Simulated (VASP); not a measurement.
## Bi2TeSe2: 7 runs along one coordinate

System: Bi2TeSe2 (5 atoms in the cell).
Method: Kohn-Sham DFT of a periodic cell, PBEsol, VASP PAW PBE potentials, recommended, no spin polarisation (VASP 6.6.1).

The 7 runs differ only in the geometry, by an even scaling of the cell at fixed fractional positions. The structure derives from an entry of the Crystallography Open Database.

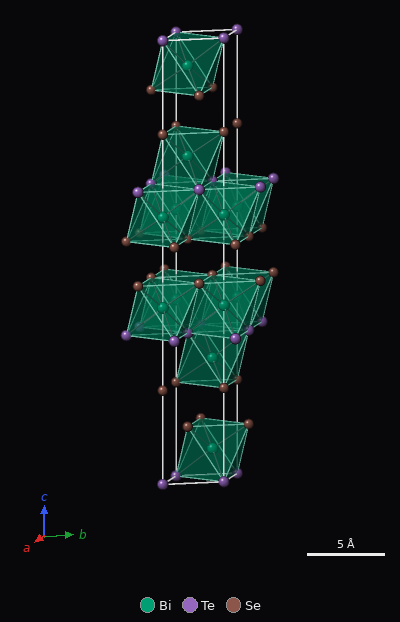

Figure 1. The structure of run 4 (polyhedral view of the cell 3 times as large as that of the calculation, set on its symmetry axes, seen slightly off an axis; polyhedra are completed across the faces of the cell). An atom can appear more than once, as a periodic image.

### INCAR of run 4
```
SYSTEM = Bi2TeSe2
PREC     = Accurate       ! precision mode
ENCUT    = 520            ! plane-wave cutoff, eV
EDIFF    = 1E-7           ! SCF threshold, eV
ISMEAR   = -1             ! smearing method
SIGMA    = 0.05           ! smearing width, eV
LREAL    = .False.        ! projectors in reciprocal space
LASPH    = .True.         ! aspherical terms in the spheres
NELM     = 60             ! most SCF steps
ALGO     = Normal         ! electronic algorithm
ISIF     = 2              ! what is computed and relaxed
LWAVE    = .False.        ! write WAVECAR
LCHARG   = .False.        ! write CHGCAR
GGA      = PS             ! functional
NBANDS   = 32             ! bands
KPAR     = 2
```

### KPOINTS of run 4
```
regular mesh
0
Gamma
  7 7 7
  0 0 0
```

### POSCAR of run 4
```
Bi2TeSe2
1.0
    2.0915000000      1.2075280880      9.7123333333
   -2.0915000000      1.2075280880      9.7123333333
    0.0000000000     -2.4150561760      9.7123333333
Bi Te Se
2 1 2
Direct
    0.6019400000      0.6019400000      0.6019400000
    0.3980600000      0.3980600000      0.3980600000
    0.0000000000      0.0000000000      0.0000000000
    0.7884000000      0.7884000000      0.7884000000
    0.2116000000      0.2116000000      0.2116000000
```

Command:
```bash
cat potpaw_PBE.64/Bi_d/POTCAR potpaw_PBE.64/Te/POTCAR potpaw_PBE.64/Se/POTCAR > POTCAR
mpirun -np 2 vasp_std > vasp.out
```

Run 3 differs from it as follows:
```diff
-    2.0915000000      1.2075280880      9.7123333333
-   -2.0915000000      1.2075280880      9.7123333333
-    0.0000000000     -2.4150561760      9.7123333333
+    2.0774626643      1.1994236285      9.6471479240
+   -2.0774626643      1.1994236285      9.6471479240
+    0.0000000000     -2.3988472569      9.6471479240
```

### Results, with one run withheld

| run | volume per atom (Å³) | free energy per atom, from the lowest run given (meV) | pressure (GPa) | gap on the mesh (eV) |
| --- | --- | --- | --- | --- |
| 1 | 27.669 | 51.33 | 6.68 | 0.39 |
| 2 | 28.257 | 29.95 | 4.91 | 0.40 |
| 3 | 28.846 | ? | ? | ? |
| 4 | 29.435 | 5.02 | 1.90 | 0.43 |
| 5 | 30.023 | 0.28 | 0.62 | 0.44 |
| 6 | 30.612 | 0.00 | −0.53 | 0.45 |
| 7 | 31.201 | 3.71 | −1.56 | 0.46 |

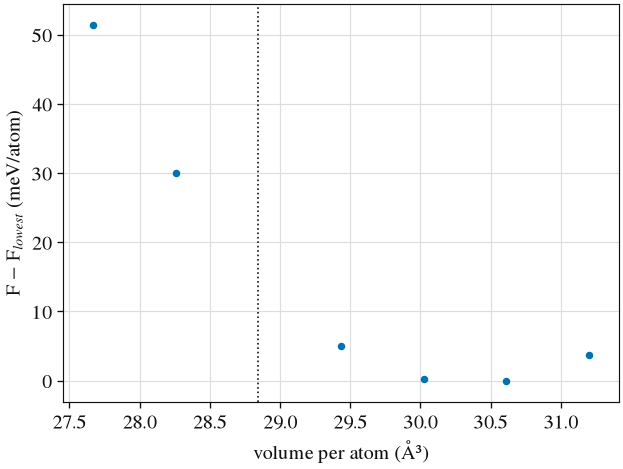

Figure 2. Free energy per atom of the runs given; the dotted line marks run 3.

What should run 3 give?

A cubic polynomial in V^(−2/3) (the Birch–Murnaghan form), fitted to the 6 runs given, misses them by at most 0.01 meV per atom. With x = V^(−2/3) − 0.10477 Å⁻², it reads F = 4.3942 + 4790.1 x + 1.2047e+06 x² + 3.3309e+06 x³ (meV per atom). At run 3 it gives 14.71 meV per atom, and the run itself gives 14.72. The slope of the fit gives a pressure −dF/dV of 3.36 GPa there, and the run prints 3.32 GPa. The fit has its minimum at 30.355 Å³ per atom, where V d²F/dV² gives 58.7 GPa. Cell shape and fractional positions are held, so this is the stiffness under even scaling; the relaxed bulk modulus wasn't computed and can be far lower in a crystal of layers, chains or molecules like this one. The gap on the mesh goes, without turning, from 0.39 eV in run 1 to 0.46 eV in run 7; run 3 has 0.42 eV. These are gaps of this functional on this mesh, which can miss the band edges; they aren't the measured gap.

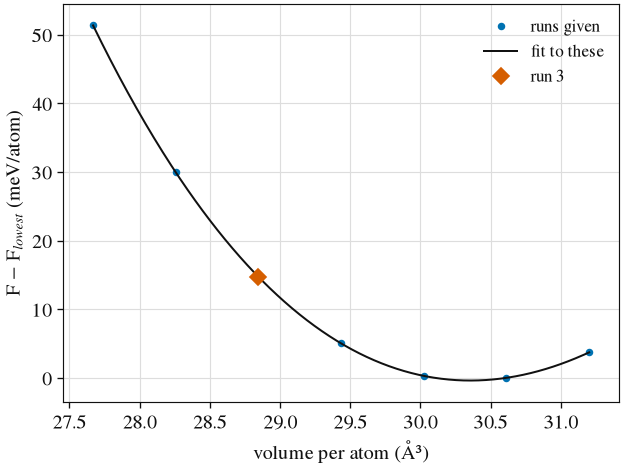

Figure 3. The fit and the withheld run.

### OSZICAR and lines of OUTCAR (run 3)
```
N       E                     dE             d eps       ncg     rms          rms(c)
DAV:   1     0.460466694102E+03    0.46047E+03   -0.22348E+04  2816   0.153E+03
DAV:   2     0.314287286329E+02   -0.42904E+03   -0.41161E+03  2896   0.405E+02
DAV:   3    -0.193302882313E+02   -0.50759E+02   -0.48258E+02  3664   0.147E+02
DAV:   4    -0.215154388960E+02   -0.21852E+01   -0.21752E+01  3168   0.318E+01
DAV:   5    -0.216040397027E+02   -0.88601E-01   -0.88579E-01  4152   0.663E+00    0.641E+00
DAV:   6    -0.209298909150E+02    0.67415E+00   -0.60801E-01  3792   0.772E+00    0.448E+00
DAV:   7    -0.209322351054E+02   -0.23442E-02   -0.37172E-01  2992   0.247E+00    0.293E+00
DAV:   8    -0.209313027286E+02    0.93238E-03   -0.64908E-02  3688   0.119E+00    0.434E-01
DAV:   9    -0.209294639243E+02    0.18388E-02   -0.21728E-03  3184   0.425E-01    0.273E-01
DAV:  10    -0.209295907139E+02   -0.12679E-03   -0.24601E-03  3304   0.255E-01    0.702E-02
DAV:  11    -0.209295533533E+02    0.37361E-04   -0.24127E-04  3480   0.121E-01    0.392E-02
DAV:  12    -0.209295586000E+02   -0.52468E-05   -0.37836E-05  3688   0.266E-02    0.227E-02
DAV:  13    -0.209295569070E+02    0.16931E-05   -0.11744E-05  3912   0.283E-02    0.997E-03
DAV:  14    -0.209295563264E+02    0.58059E-06   -0.23301E-06  2848   0.907E-03    0.563E-03
DAV:  15    -0.209295561915E+02    0.13490E-06   -0.31748E-07  2864   0.319E-03    0.147E-03
DAV:  16    -0.209295562494E+02   -0.57968E-07   -0.41587E-08  1616   0.130E-03
   1 F= -.20929556E+02 E0= -.20929519E+02  d E =-.740108E-04
[... from OUTCAR:]
  free energy    TOTEN  =       -20.92955625 eV
  energy without entropy =      -20.92948224  energy(sigma->0) =      -20.92951924
 E-fermi :   5.9054     XC(G=0):  -9.7947     alpha+bet :-10.8800
  free  energy   TOTEN  =       -20.9295562494 eV
  energy  without entropy=      -20.9294822387  energy(sigma->0) =      -20.92951924
```

Notes: Spin–orbit coupling is left out, which matters for Bi.

Wall times with 5 atoms in the input: PBEsol equation of state (6 runs), 6.2 to 7.7 min each; PBEsol single point, 6.7 min. They ran on 2 MPI ranks of Intel Xeon 6975P-C (Granite Rapids). This isn't a like-for-like benchmark. The hosts were shared with other jobs.
